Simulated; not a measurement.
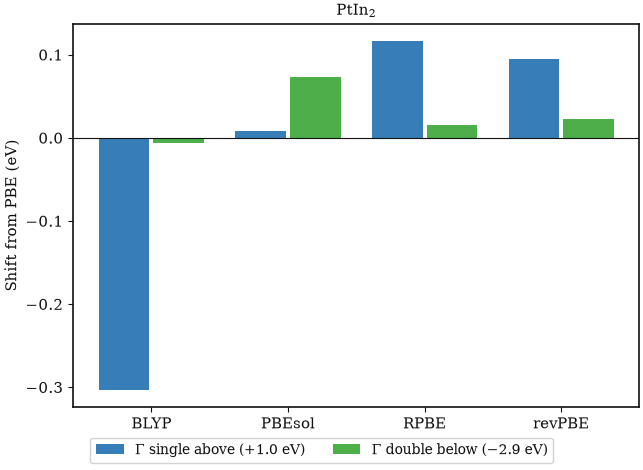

Levels near the Fermi level of fluorite-type PtIn₂, space group Fm-3m, 3 atoms in the primitive cell (cubic a = 6.364 Å), a metal, by five methods on one cell, as shifts from PBE. Each level is counted from the Fermi level of its run and named by k point, degeneracy (spin aside) and side; the legend gives its PBE energy. The cell is at 6 GPa in PBE.

### Which method departs most from PBE, and how?

BLYP: it moves Γ single above by −0.30 eV and Γ double below by −0.01 eV. At these levels the other methods stay within 0.12 eV of PBE.

| method | Γ single above (eV) | Γ double below (eV) |
| --- | --- | --- |
| BLYP | 0.73 | −2.92 |
| PBE | 1.03 | −2.92 |
| PBEsol | 1.04 | −2.85 |
| RPBE | 1.15 | −2.90 |
| revPBE | 1.13 | −2.90 |

Settings. BLYP: built-in PAW, 7×7×7 k mesh, 420 eV cutoff, Fermi-Dirac smearing of 0.05 eV. PBE: built-in PAW, 7×7×7 k mesh, 420 eV cutoff, Gaussian smearing of 0.011 eV. PBEsol: built-in PAW, 7×7×7 k mesh, 420 eV cutoff, Fermi-Dirac smearing of 0.05 eV. RPBE: built-in PAW, 7×7×7 k mesh, 420 eV cutoff, Fermi-Dirac smearing of 0.05 eV. revPBE: built-in PAW, 7×7×7 k mesh, 420 eV cutoff, Fermi-Dirac smearing of 0.05 eV. No run carries moments or holds spin-orbit coupling.

Spin-orbit coupling is left out, which matters for Pt and In. The k mesh is thin for a metal, so its Fermi level is uncertain. BLYP, PBEsol, RPBE and revPBE: the PAW data sets were made with another functional. The meshes or smearings differ, which moves the Fermi levels.

Wall-clock times with 3 atoms in the input: PBEsol single point, 1.3 s on 2 threads; PBE single point, 1.5 s on one thread; BLYP band structure, 5.6 s on one thread; RPBE band structure, 5.8 s on one thread; revPBE band structure, 8.4 s on one thread. They ran on Arm Neoverse V1 or Intel Xeon at 2.3 GHz. The times give a sense of scale, and aren't a controlled comparison. The hosts were shared, and the program was a development build.
